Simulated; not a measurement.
System: PtSe₂, space group P-3m1 (No. 164).

The given structure:
```yaml
crystal:
  lattice:
    - [3.72400, 0.00000, 0.00000]
    - [-1.86200, 3.22508, 0.00000]
    - [0.00000, 0.00000, 5.06200]
  atoms:
    - { symbol: Pt, position: [0.00000, 0.00000, 0.00000] }
    - { symbol: Se, position: [0.33333, 0.66667, 0.25000] }
    - { symbol: Se, position: [0.66667, 0.33333, 0.75000] }
```

How it was computed, with an electronic-structure code: one atom of a crystal moved over a plane, all else fixed, by plane-wave density functional theory with PAW datasets, free energies less that of the undisturbed cell. Level: PBEsol, no spin polarisation.

- wave cutoff: 420 eV
- k mesh: 12×12×10
- occupations: Gaussian
- smearing width: 0.15 eV
- k shift: (0, 0, 0) (mesh steps)
- start: as given
- moved atom: 1
- direction 1: (1, 0, 0) (Cartesian unit vector)
- direction 2: (0, 1, 0) (Cartesian unit vector)

Describe the result: the map of the energy change over displacement d2 and displacement d1. The grid: displacement d2 −0.3, −0.15, 0, 0.15, 0.3 Å; displacement d1 −0.3, −0.15, 0, 0.15, 0.3 Å.

At the origin the energy is lower than all eight neighbouring grid points, so a minimum lies at or close to the given structure. The energy change is least, 0.00 eV/cell, at displacement d2 of 0 Å and displacement d1 of 0 Å, and largest, 1.47 eV/cell, at displacement d2 of −0.3 Å and displacement d1 of −0.3 Å (and at equivalent points).

Energy change (eV/cell); rows displacement d1 (Å), columns displacement d2 (Å):
```tsv
	-0.3	-0.15	0	0.15	0.3
-0.3	1.47	0.91	0.72	0.91	1.47
-0.15	0.91	0.36	0.18	0.36	0.91
0	0.73	0.18	0.00	0.18	0.73
0.15	0.91	0.36	0.18	0.36	0.91
0.3	1.47	0.91	0.72	0.91	1.47
```

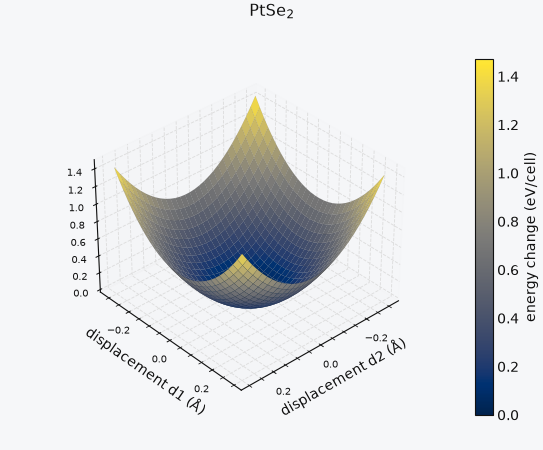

Note: reference crystal is not relaxed.

Run times: 9 of the runs behind this (PBEsol single point; inputs of 3 atoms) needed 6.3 to 61 s of wall time each (median 40 s), on one thread of Intel Xeon 6975P-C (Granite Rapids). Launch command: `dft run input.yaml --threads 1 --pin off --max-ram 2560MiB --backend cpu --events-out ev --progress --plain --runs-dir out`. The hosts were shared, and the program was a development build.
